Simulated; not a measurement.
Structure data:

```cif
data_structure
_symmetry_space_group_name_H-M 'P 1'
_symmetry_Int_Tables_number 1
_cell_length_a 3.5518
_cell_length_b 3.5518
_cell_length_c 5.9184
_cell_angle_alpha 90.000
_cell_angle_beta 90.000
_cell_angle_gamma 90.000
_cell_volume 74.66
loop_
_atom_site_label
_atom_site_type_symbol
_atom_site_fract_x
_atom_site_fract_y
_atom_site_fract_z
_atom_site_occupancy
C1 C 0.00000 0.00000 0.00000 1
C2 C 0.00000 0.50000 0.25000 1
O1 O 0.21400 0.25000 0.12500 1
O2 O 0.75000 0.28600 0.37500 1
O3 O 0.78600 0.75000 0.12500 1
O4 O 0.25000 0.71400 0.37500 1
C3 C 0.50000 0.50000 0.50000 1
C4 C 0.50000 0.00000 0.75000 1
O5 O 0.71400 0.75000 0.62500 1
O6 O 0.25000 0.78600 0.87500 1
O7 O 0.28600 0.25000 0.62500 1
O8 O 0.75000 0.21400 0.87500 1
```

Interpret the file: composition, symmetry and coordination.

Answer. Formula: CO$_{2}$. Space group: I-42d (No. 122). Lattice: body-centred tetragonal. The cell has 12 atoms, namely 4 C, 8 O. C is coordinated by four O in a distorted tetrahedral arrangement at 1.38 Å. The O atoms are each bonded to two C in a bent arrangement at 1.38 Å. The bonds build a three-dimensional framework.

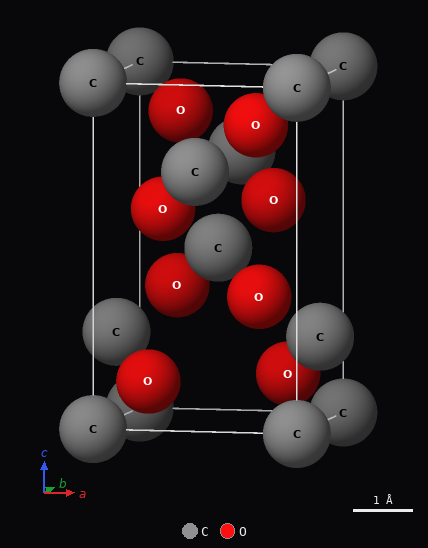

View slightly off an axis, drawn as a spheres-only model. The wireframe shows the conventional unit cell.

About the cell: it is a measured structure from the Crystallography Open Database, and it is unrelaxed. A calculation with the program used it as input.

At this level of theory the cell isn't at rest (compressed, at 29 GPa and force components up to 1.5 eV/Å), so its distances can differ from those at equilibrium, the more so the softer the solid.

The run behind this (6 atoms in its input) took 32 s of wall time on 2 threads (processor not recorded). The program was a development build.
